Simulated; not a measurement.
Input structure:

```xyz
6
Lattice="3.2630 0.0000 0.0000 -1.6315 2.8259 0.0000 0.0000 0.0000 22.3980" Properties=species:S:1:pos:R:3 pbc="T T T"
V     0.0000    0.0000   16.7985
V     0.0000    0.0000    5.5995
S     0.0000    1.8839   15.3727
S     0.0000    1.8839    7.0253
S     1.6315    0.9420   18.2242
S     1.6315    0.9420    4.1737
```

**Work out the structure from the coordinates.**

The stoichiometry is VS$_{2}$. Cell content 2 V, 4 S; Z = 2. The polyhedra are VS6 octahedra; they share edges. Each V atom is coordinated by six S in an octahedral arrangement at 2.36 Å. The neighbours of S are three V in a trigonal pyramidal arrangement at 2.36 Å. Some metal-metal contacts may not be counted. The contacts within bonding distance build VS2 layers parallel to (001).

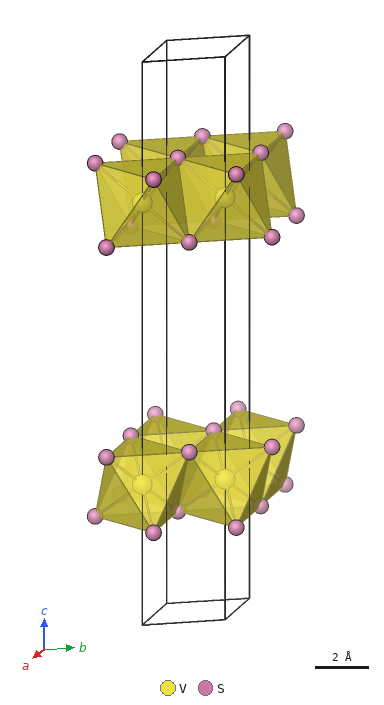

Shown here is a polyhedral view of the crystal, taken slightly off an axis. The frame is the simulation cell; atoms at its boundary are shown with their periodic copies. Some atoms of the next cells are drawn as well.

Starting structure: a structure listed in the Materials Project. Earlier steps of the study may have refined or changed the cell and positions. It was run through an electronic-structure code as a DFT input.

The PBE single point behind this (6 atoms in its input) took 6.9 s (wall time) on one thread of Intel Xeon 6975P-C (Granite Rapids), with a peak memory of 0.53 GiB. Launch command: `dft run input.yaml --threads 1 --pin off --max-ram 2560MiB --backend cpu --events-out ev --progress --plain --runs-dir out`. The host was shared, so the time is rough. The program was a development build.
